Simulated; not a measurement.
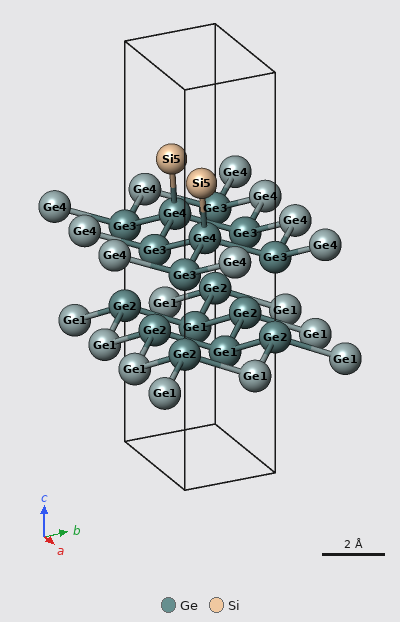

*The structure as given in the input (ball-and-stick view of the 2 × 1 repeat of the cell, with the vacuum cut short, seen slightly off an axis; neighbours outside the cell are drawn fainter; atoms are numbered from 1 in the order of the input). An atom can appear more than once, as a periodic image.*

## Geometry relaxation, with input and output: Ge₄Si

The run: geometry relaxation of Ge₄Si (slab, 5 atoms in the cell). Method and program: DFT PBE, scalar-relativistic, plane waves, PAW, PAW set soft_1, no spin polarisation.

The structure derives from an entry of the Crystallography Open Database. The input holds or restrains some coordinates. Figures and captions count atoms from 1; the log counts them from 0 in places.

Log
```
Engine: dft, aarch64-unknown-linux-gnu
Pseudopotentials: kind: paw
Pseudopotential: Ge, paw, valence charge 14, recommended cutoff 420 eV (normal), [file]
Pseudopotential: Si, paw, valence charge 4, recommended cutoff 420 eV (normal), [file]
Functional definition: PBE
  parameter kappa = 0.804
  parameter beta = 0.06672455060314922
  exchange = pbe_x(kappa = kappa, mu = beta*pi^2/3)
  correlation = pbe_c(beta = beta)
Crystal: 5 atoms, lattice volume = 283.752 Å³
Basis set: ecut = 420 eV, 5537 PW (Γ), exchange–correlation on 60×60×270 points (8 copies of the dense FFT grid, shifted against one another)
Bands: 36, of which v1, the nominal top of the filled ones, is band 30 counted from 1 (29 counted from 0)
Symmetry: 1 space group operations
Space group: P1 (ITA 1), of the structure as read, at distance tolerance 6.6e-5 Å
k-points: 41 of 81 (time reversal used)
Non-local potential: Ge, projectors of the file, l = 0: 2, l = 1: 2, l = 2: 3, l = 3: 1
Non-local potential: Si, projectors of the file, l = 0: 2, l = 1: 2, l = 2: 1
PAW form: soft (Blöchl's): semilocal exchange-correlation on the pseudo side does not see the compensation charge
PAW one-centre angular grid: Ge, 590 points (default); XC on 64 Gauss nodes
PAW one-centre angular grid: Si, 110 points (default); XC on 64 Gauss nodes
Initial density: superposition of atomic densities (neutral atoms: chi_scale 0, normalization atom)
Initial wavefunctions: pseudopotential atomic-orbital guess
Functional: x = pbe(κ = 0.804, μ = 0.2195149727645171), c = pbe(β = 0.06672455060314922)
SCF iter   1: F=—  HF=-17812.770834 eV  |F-HF|=—  |Δ(HF+E_count)|=         —  Δρ=1.98e-2  dr2=3.47e0  ethr=3.10e-3  p=-0.000 e·Å  D=-1.38e-6 V/Å  ΔV_dip=0.00 eV  dr2_dipole=1.16e0  V_vac-E_F(+/−)=5.61/5.61 eV  ⟨swp⟩=7.4  Hψ=6461  notcnv=0
efield: sawtooth ramp at fractional position 0.8421 (placed from the atoms, in the widest stretch of the axis that holds none; the zero of the levels goes with the place), width 0.0400; the density the first Hamiltonian is built on has a dipole p = -0.000 e·Å; the dipole correction subtracts the counter field D = -1.38e-6 V/Å, which shifts the + side's vacuum level by +0.00 eV against the − side's; the planar-averaged density in the ramp window peaks in size at 1.4e-6 e/Å³
preconditioner: auto → LDOS  [metal: Δε(μ)=0.021 eV  Ē_g=7.381 eV  σ=0.100 eV  W_gap=0.12  n_scr=54 (ndim 8)  ℏωp=9.9 eV  f_vac=0.505  D(μ)=2.52/eV (n_scr^D=6)  β→1.0]
SCF iter   2: F=—  HF=-17812.469863 eV  |F-HF|=—  |Δ(HF+E_count)|=   3.01e-1  Δρ=5.59e-3  dr2=3.84e-1  ethr=3.10e-3  p=0.048 e·Å  D=3.08e-2 V/Å  ΔV_dip=-0.61 eV  dr2_dipole=2.19e-1  V_vac-E_F(+/−)=4.40/5.01 eV  ⟨swp⟩=3.0  Hψ=2289  notcnv=0  defer=53
SCF iter   3: F=—  HF=-17812.451272 eV  |F-HF|=—  |Δ(HF+E_count)|=   1.86e-2  Δρ=1.86e-3  dr2=3.89e-2  ethr=6.40e-4  p=0.014 e·Å  D=8.96e-3 V/Å  ΔV_dip=-0.18 eV  dr2_dipole=1.07e-2  V_vac-E_F(+/−)=4.71/4.89 eV  ⟨swp⟩=2.5  Hψ=1982  notcnv=0  defer=53
SCF iter   4: F=—  HF=-17812.446550 eV  |F-HF|=—  |Δ(HF+E_count)|=   4.72e-3  Δρ=4.95e-4  dr2=1.85e-3  ethr=6.48e-5  p=0.013 e·Å  D=8.48e-3 V/Å  ΔV_dip=-0.17 eV  dr2_dipole=8.85e-5  V_vac-E_F(+/−)=4.63/4.80 eV  ⟨swp⟩=3.0  Hψ=2999  notcnv=0  defer=51
SCF iter   5: F=—  HF=-17812.446439 eV  |F-HF|=—  |Δ(HF+E_count)|=   1.10e-4  Δρ=2.18e-4  dr2=1.83e-4  ethr=3.08e-6  p=0.012 e·Å  D=7.36e-3 V/Å  ΔV_dip=-0.15 eV  dr2_dipole=6.49e-5  V_vac-E_F(+/−)=4.62/4.76 eV  ⟨swp⟩=2.0  Hψ=2673  notcnv=0  defer=51
SCF iter   6: F=—  HF=-17812.446361 eV  |F-HF|=—  |Δ(HF+E_count)|=   7.82e-5  Δρ=6.15e-5  dr2=2.66e-5  ethr=3.04e-7  p=0.010 e·Å  D=6.41e-3 V/Å  ΔV_dip=-0.13 eV  dr2_dipole=1.19e-5  V_vac-E_F(+/−)=4.62/4.75 eV  ⟨swp⟩=2.0  Hψ=2656  notcnv=0  defer=51
SCF iter   7: F=-17812.446365 eV  HF=-17812.446366 eV  |F-HF|=9.02e-7  |Δ(HF+E_count)|=   4.28e-6  Δρ=2.14e-5  dr2=2.36e-6  ethr=2.60e-8  p=0.009 e·Å  D=5.86e-3 V/Å  ΔV_dip=-0.12 eV  dr2_dipole=1.06e-9  V_vac-E_F(+/−)=4.62/4.74 eV  ⟨swp⟩=13.5  Hψ=7245  notcnv=0
SCF 1 converged in 7 iterations: F = -17812.446365 eV  dr2 = 2.36e-6
  greatest PAW one-centre occupation: 0.998 electrons in one spin orbital (limit 2), on the Ge atom at site 0 (counted from 0), in its partial waves of l = 2
relax step   1: F+E_penalty+E_count = -17812.44636468 eV  Δ(F+E_penalty+E_count) = +0.000e0 eV  max|allowed force component| = 8.320e-2 eV/Å  Δτ_max = 0.0000 Å  (7 SCF iters, dr2 threshold 1.56e-5 eV, accepted)
Initial density: handed on by an earlier stage of this run
Initial wavefunctions: those handed on with the density
iter 1 solved again at ethr=5.28e-7 eV; its pass at ethr=3.10e-3 eV (dr2=3.17e-4 eV) is discarded
SCF iter   1: F=—  HF=-17812.446947 eV  |F-HF|=—  |Δ(HF+E_count)|=         —  Δρ=1.88e-4  dr2=3.28e-4  ethr=5.28e-7  p=0.009 e·Å  D=5.86e-3 V/Å  ΔV_dip=-0.12 eV  dr2_dipole=8.37e-5  V_vac-E_F(+/−)=4.62/4.73 eV  ⟨swp⟩=2.0  Hψ=4189  notcnv=0  defer=31
efield: sawtooth ramp at fractional position 0.8421 (handed on by an earlier solve), width 0.0400; the density the first Hamiltonian is built on has a dipole p = 0.009 e·Å; the dipole correction subtracts the counter field D = 5.86e-3 V/Å, which shifts the + side's vacuum level by -0.12 eV against the − side's; the planar-averaged density in the ramp window peaks in size at 1.8e-6 e/Å³
preconditioner: auto → LDOS  [metal: Δε(μ)=0.034 eV  Ē_g=7.195 eV  σ=0.100 eV  W_gap=0.19  n_scr=54 (ndim 8)  ℏωp=9.9 eV  f_vac=0.515  D(μ)=2.95/eV (n_scr^D=8)  β→1.0]
SCF iter   2: F=—  HF=-17812.446913 eV  |F-HF|=—  |Δ(HF+E_count)|=   3.34e-5  Δρ=6.86e-5  dr2=4.06e-5  ethr=5.28e-7  p=0.009 e·Å  D=5.76e-3 V/Å  ΔV_dip=-0.11 eV  dr2_dipole=1.19e-5  V_vac-E_F(+/−)=4.62/4.73 eV  ⟨swp⟩=2.0  Hψ=1800  notcnv=0  defer=31
SCF iter   3: F=—  HF=-17812.446954 eV  |F-HF|=—  |Δ(HF+E_count)|=   4.09e-5  Δρ=1.87e-5  dr2=2.21e-6  ethr=6.76e-8  p=0.009 e·Å  D=5.66e-3 V/Å  ΔV_dip=-0.11 eV  dr2_dipole=1.84e-8  V_vac-E_F(+/−)=4.62/4.73 eV  ⟨swp⟩=3.0  Hψ=2522  notcnv=0  defer=31
SCF iter   4: F=—  HF=-17812.446954 eV  |F-HF|=—  |Δ(HF+E_count)|=   6.16e-8  Δρ=7.39e-6  dr2=2.04e-7  ethr=3.69e-9  p=0.009 e·Å  D=5.59e-3 V/Å  ΔV_dip=-0.11 eV  dr2_dipole=1.86e-8  V_vac-E_F(+/−)=4.62/4.73 eV  ⟨swp⟩=2.0  Hψ=2264  notcnv=0  defer=31
SCF iter   5: F=-17812.446954 eV  HF=-17812.446954 eV  |F-HF|=3.07e-9  |Δ(HF+E_count)|=   2.78e-8  Δρ=2.66e-6  dr2=3.39e-8  ethr=1.67e-10  p=0.009 e·Å  D=5.57e-3 V/Å  ΔV_dip=-0.11 eV  dr2_dipole=9.96e-11  V_vac-E_F(+/−)=4.62/4.73 eV  ⟨swp⟩=10.7  Hψ=6252  notcnv=0
SCF 2 converged in 5 iterations: F = -17812.446954 eV  dr2 = 3.39e-8
relax step   2: F+E_penalty+E_count = -17812.44695398 eV  Δ(F+E_penalty+E_count) = -5.893e-4 eV  max|allowed force component| = 2.950e-2 eV/Å  Δτ_max = 0.0105 Å  (5 SCF iters, accepted)
SCF iter   1: F=—  HF=-17812.447008 eV  |F-HF|=—  |Δ(HF+E_count)|=         —  Δρ=1.02e-4  dr2=8.89e-5  ethr=1.71e-6  p=0.009 e·Å  D=5.57e-3 V/Å  ΔV_dip=-0.11 eV  dr2_dipole=2.25e-5  V_vac-E_F(+/−)=4.61/4.72 eV  ⟨swp⟩=2.0  Hψ=2545  notcnv=0  defer=4
efield: sawtooth ramp at fractional position 0.8421 (handed on by an earlier solve), width 0.0400; the density the first Hamiltonian is built on has a dipole p = 0.009 e·Å; the dipole correction subtracts the counter field D = 5.57e-3 V/Å, which shifts the + side's vacuum level by -0.11 eV against the − side's; the planar-averaged density in the ramp window peaks in size at 1.9e-6 e/Å³
preconditioner: auto → LDOS  [metal: Δε(μ)=0.034 eV  Ē_g=7.191 eV  σ=0.100 eV  W_gap=0.19  n_scr=54 (ndim 8)  ℏωp=9.9 eV  f_vac=0.514  D(μ)=2.96/eV (n_scr^D=8)  β→1.0]
SCF iter   2: F=—  HF=-17812.447042 eV  |F-HF|=—  |Δ(HF+E_count)|=   3.38e-5  Δρ=3.47e-5  dr2=1.07e-5  ethr=1.48e-7  p=0.009 e·Å  D=5.58e-3 V/Å  ΔV_dip=-0.11 eV  dr2_dipole=3.32e-6  V_vac-E_F(+/−)=4.61/4.72 eV  ⟨swp⟩=2.0  Hψ=2060  notcnv=0  defer=4
SCF iter   3: F=—  HF=-17812.447041 eV  |F-HF|=—  |Δ(HF+E_count)|=   5.93e-7  Δρ=9.35e-6  dr2=4.86e-7  ethr=1.79e-8  p=0.009 e·Å  D=5.53e-3 V/Å  ΔV_dip=-0.11 eV  dr2_dipole=6.21e-10  V_vac-E_F(+/−)=4.62/4.72 eV  ⟨swp⟩=2.0  Hψ=1827  notcnv=0  defer=4
SCF iter   4: F=-17812.447041 eV  HF=-17812.447041 eV  |F-HF|=1.87e-8  |Δ(HF+E_count)|=   1.05e-7  Δρ=3.76e-6  dr2=6.43e-8  ethr=1.67e-10  p=0.009 e·Å  D=5.50e-3 V/Å  ΔV_dip=-0.11 eV  dr2_dipole=3.14e-9  V_vac-E_F(+/−)=4.62/4.72 eV  ⟨swp⟩=10.4  Hψ=7038  notcnv=0
SCF 3 converged in 4 iterations: F = -17812.447041 eV  dr2 = 6.43e-8
relax step   3: F+E_penalty+E_count = -17812.44704146 eV  Δ(F+E_penalty+E_count) = -8.748e-5 eV  max|allowed force component| = 4.426e-4 eV/Å  Δτ_max = 0.0059 Å  (4 SCF iters, accepted)
```

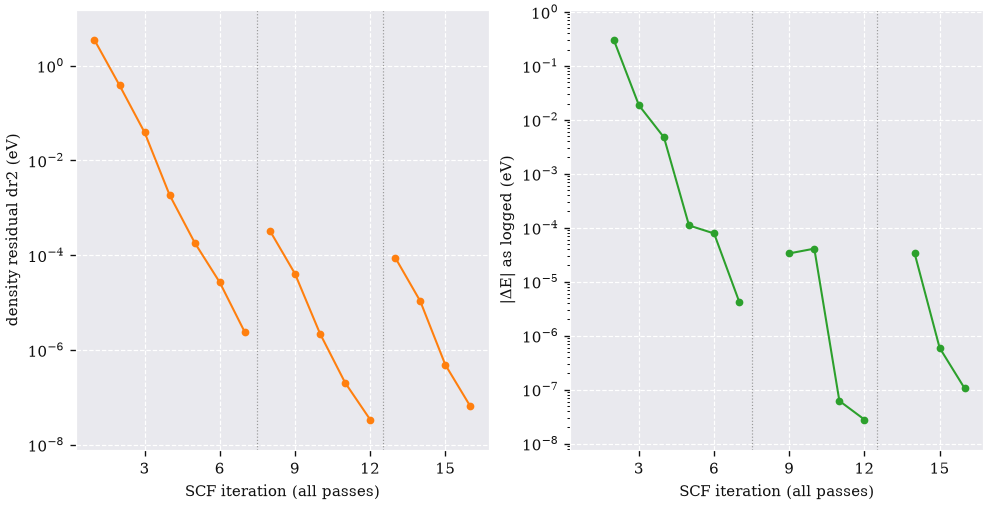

*Convergence of the self-consistent field: density residual dr2 and size of the energy change against the SCF iteration. The dotted lines part the SCF passes of the relaxation: geometry steps, rejected trials and re-solves on a re-selected basis.*

The passes take 7, 5 and 4 iterations.

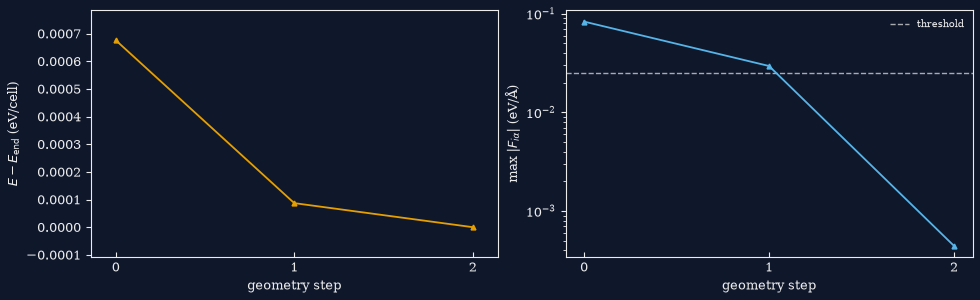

*Progress of the restrained relaxation, step by step (the first geometry is step 0 here and step 1 in the log).*

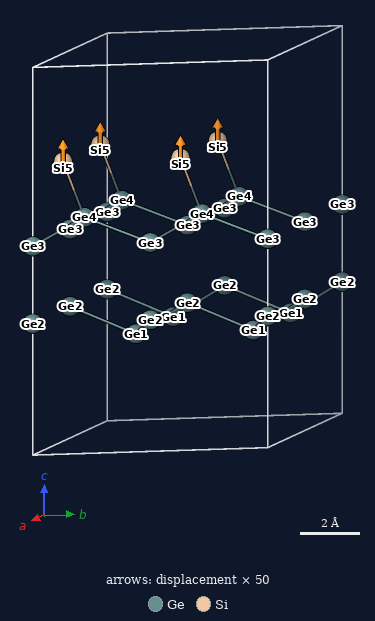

*The starting structure with the displacements as orange arrows, magnified 50 times (ball-and-stick view of the 2 × 2 repeat of the cell, with the vacuum cut short, seen slightly off an axis).*

Over 2 geometry steps the energy falls by 0.7 meV per cell of the calculation. The largest force component left free by the constraints goes from 0.083 to 0.00044 eV/Å. The atom that moves furthest is Si5 (0.016 Å). Ge stays in place. The cell doesn't change. Among the contacts that change: Ge4–Si5 2.379 → 2.393 Å. (Atoms are counted from 1 in the order of the input.)

```
SCF converged after 4 iterations
Free energy (F): -17812.447041 eV
Harris-Foulkes:  -17812.447041 eV  (|F-HF|=1.87e-8)
Internal energy: -17812.432233 eV  (E = F + TS)
E sigma→0 (E₀):  -17812.439637 eV
Entropy (-TS):   -0.014809 eV (-2.962 meV/atom)
Fermi energy:    0.259676 eV
Dipole field:    D = 0.005436 V/Å  (p = 0.008525 e·Å, saw-weighted, corrected)
Work function:   Φ+ = 4.6162 eV   Φ− = 4.7235 eV
Levels:          The Fermi level and band energies are counted from a zero that moves with the ramp; work functions are not
--- Per-component energies (eV) ---
  E_band       = -1054.859846
  E_kinetic    = 402.024323
  E_local      = -40204.403964  (includes V_loc(G=0)·N_el)
  E_nonlocal   = 887.823358
  E_hartree    = 19657.772074
  E_xc         = -338.805338
  E_vxc        = -301.800818  (∫ρ·V_xc dr)
  E_paw        = -8556.897900  (= ΣΔE_a)
  E_vpaw       = -1154.297687  (= ΣTr[D̂ρ^β])
  E_aug_tail   = 0.000118  (compensation charges beyond the density's cutoff)
  E_efield     = 0.000023  (sawtooth field / dipole correction)
  E_vefield    = 0.238337  (∫n·V_field dr)
  E_ewald      = 10340.055071
  E_smearing   = -0.014809  (= −TS)
  E_closure    = -0.000000  (closes the sum)
  Σ components = -17812.447041   (vs F -17812.447041, Δ=0.00e0)
--- Forces (eV/Å), atoms counted from 1 ---
  atom   1  Ge    -0.05157033     0.03141977     0.28038042
  atom   2  Ge    -0.02437880     0.02975749    -0.23141610
  atom   3  Ge     0.23564222    -0.15237012    -0.64167143
  atom   4  Ge    -0.27643404     0.19577087     0.59229690
  atom   5  Si     0.11675284    -0.10458461     0.00044256
  max |Σ_I F_I| component: 3.23e-5 eV/Å
--- Band table (eV; the first three rows and the last of 41) ---
  k-point 0: bands = ["-24.4818", "-24.4613", "-24.4278", "-24.4237", "-24.4075", "-24.2303", "-24.2176", "-24.2034", "-24.1955", "-24.1592", "-23.9985", "-23.9953", "-23.9647", "-23.9427", "-23.9369", "-23.8151", "-23.7464", "-23.7422", "-23.7161", "-23.7124", "-11.6993", "-10.4940", "-7.3337", "-4.5034", "-2.2482", "-1.0231", "-0.6246", "-0.0479", "0.2126", "0.2462", "1.0443", "1.2317", "1.8618", "2.6670", "3.3938", "4.0243"]
  k-point 1: bands = ["-24.4848", "-24.4637", "-24.4324", "-24.4164", "-24.4028", "-24.2367", "-24.2170", "-24.2035", "-24.1926", "-24.1572", "-23.9999", "-23.9966", "-23.9673", "-23.9377", "-23.9329", "-23.8127", "-23.7532", "-23.7492", "-23.7119", "-23.7076", "-11.5740", "-10.3662", "-7.2629", "-4.5548", "-2.7158", "-1.7766", "-1.1757", "-0.6509", "-0.0332", "0.7087", "0.9617", "1.7600", "2.2692", "2.7740", "3.4335", "3.9477"]
  k-point 2: bands = ["-24.4899", "-24.4679", "-24.4356", "-24.4095", "-24.3944", "-24.2436", "-24.2206", "-24.2027", "-24.1852", "-24.1546", "-24.0019", "-23.9984", "-23.9715", "-23.9305", "-23.9244", "-23.8052", "-23.7651", "-23.7615", "-23.7098", "-23.6976", "-11.2072", "-9.9913", "-7.1036", "-4.9658", "-3.9993", "-2.5377", "-1.7136", "-0.9482", "-0.5100", "0.1969", "0.7069", "1.5436", "2.4154", "2.9500", "3.7638", "4.4624"]
  k-point 40: bands = ["-24.4956", "-24.4691", "-24.4420", "-24.4087", "-24.3819", "-24.2438", "-24.2246", "-24.2035", "-24.1819", "-24.1481", "-24.0035", "-23.9960", "-23.9780", "-23.9286", "-23.9106", "-23.7860", "-23.7795", "-23.7728", "-23.7265", "-23.6791", "-10.2074", "-9.0011", "-7.3699", "-6.2993", "-5.6486", "-2.6871", "-2.4512", "-1.8499", "-1.3606", "-0.2545", "0.5350", "1.2616", "2.6343", "2.8812", "3.2886", "4.4602"]
--- Relaxed structure (3 steps of the walk, 3 accepted, 0 SCFs on fresh bases) ---
  F+E_penalty+E_count = -17812.44704146 eV   max|allowed force component| = 4.426e-4 eV/Å
  atoms:
    - { symbol: Ge, position: [0.3333333333, 0.6666666667000001, 0.20263095439999998] }
    - { symbol: Ge, position: [0.0, 0.0, 0.24475858] }
    - { symbol: Ge, position: [0.0, 0.0, 0.3792011874] }
    - { symbol: Ge, position: [0.6666666667000001, 0.33333333330000003, 0.4174360061] }
    - { symbol: Si, position: [0.8888888889000002, 1.2222222222000003, 0.5224128696288] }
```

Trajectory as extended XYZ (Å, eV, eV/Å), 3 frames, from step=1 to step=3
```
5
Lattice="4.0741 0.0000 0.0000 -2.0370 3.5282 0.0000 0.0000 0.0000 19.7403" Properties=species:S:1:pos:R:3:forces:R:3 step=1 energy=-17812.44636
Ge    0.0000    2.3522    4.0000   -0.0496   0.0300   0.2752
Ge    0.0000    0.0000    4.8316   -0.0303   0.0323  -0.2264
Ge    0.0000    0.0000    7.4856    0.2470  -0.1554  -0.6576
Ge    2.0370    1.1761    8.2403   -0.3307   0.2150   0.5256
Si    1.1317    4.3123   10.2963    0.1636  -0.1217   0.0832
5
Lattice="4.0741 0.0000 0.0000 -2.0370 3.5282 0.0000 0.0000 0.0000 19.7403" Properties=species:S:1:pos:R:3:forces:R:3 step=2 energy=-17812.44695
Ge    0.0000    2.3522    4.0000   -0.0509   0.0309   0.2785
Ge    0.0000    0.0000    4.8316   -0.0265   0.0307  -0.2296
Ge    0.0000    0.0000    7.4856    0.2397  -0.1535  -0.6474
Ge    2.0370    1.1761    8.2403   -0.2956   0.2026   0.5690
Si    1.1317    4.3123   10.3067    0.1332  -0.1106   0.0295
5
Lattice="4.0741 0.0000 0.0000 -2.0370 3.5282 0.0000 0.0000 0.0000 19.7403" Properties=species:S:1:pos:R:3:forces:R:3 step=3 energy=-17812.44704
Ge    0.0000    2.3522    4.0000   -0.0516   0.0314   0.2804
Ge    0.0000    0.0000    4.8316   -0.0244   0.0298  -0.2314
Ge    0.0000    0.0000    7.4856    0.2356  -0.1524  -0.6417
Ge    2.0370    1.1761    8.2403   -0.2764   0.1958   0.5923
Si    1.1317    4.3123   10.3126    0.1168  -0.1046   0.0004
```

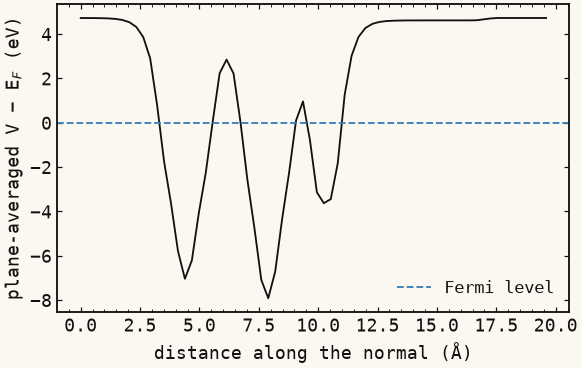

*Plane average of the electrostatic potential energy of an electron across the cell, from the Fermi level.*

The vacuum level lies 4.62 eV above the Fermi level on the upper side and 4.72 eV on the lower.

This output came from the following input.

Input file
```yaml
crystal:
  lattice:
    - [4.0740542171, 0.0, 0.0]
    - [-2.0370271085, 3.5282344484, 0.0]
    - [0.0, 0.0, 19.7403205846]
  atoms:
    - { symbol: Ge, position: [0.3333333333, 0.6666666667, 0.2026309544] }
    - { symbol: Ge, position: [0.0, 0.0, 0.24475858] }
    - { symbol: Ge, position: [0.0, 0.0, 0.3792011874] }
    - { symbol: Ge, position: [0.6666666667, 0.3333333333, 0.4174360061] }
    - { symbol: Si, position: [0.8888888889, 1.2222222222, 0.5215853585] }
basis:
  ecutwfc: 420
kpoints:
  mp_grid: { grid: [9, 9, 1] }
hamiltonian:
  xc: pbe
  pseudopotentials: { kind: paw, paw: { folder: soft_1 } }
scf:
  occupations: { method: gaussian, width: 0.1 }
output:
  forces: true
  eigenvalues: true
relax:
  adjacent_minimum: "off"
  f_tol: 0.025
  max_steps: 16
  constraints: [{ sites: [0, 1, 2, 3] }, { sites: [4], fix: xy }]
efield:
  axis: 3
  dipole_correction: true
  ramp_width: 0.04
```

Launch command:
```bash
dft run input.yaml --threads 2 --pin off --max-ram 6144MiB --backend cpu --events-out ev --progress --plain --runs-dir out
```

Summary

```tsv
quantity	value
outcome	converged under the restraints of the input
electrons treated	60
free energy	−17812.4470 eV
work function, top face	4.62 eV
work function, bottom face	4.72 eV
Fermi energy	0.260 eV
gap on the k-point mesh	none (metallic)
final volume	283.75 Å³
work function (upper face)	4.62 eV
largest force (length of the vector) at the end, held atoms and coordinates included	0.700 eV/Å
hardware	2 threads of Arm Neoverse N1, 98 GiB of memory available, shared host
wall time	96 s (CPU time 3.1 min)
peak memory	0.66 GiB
```
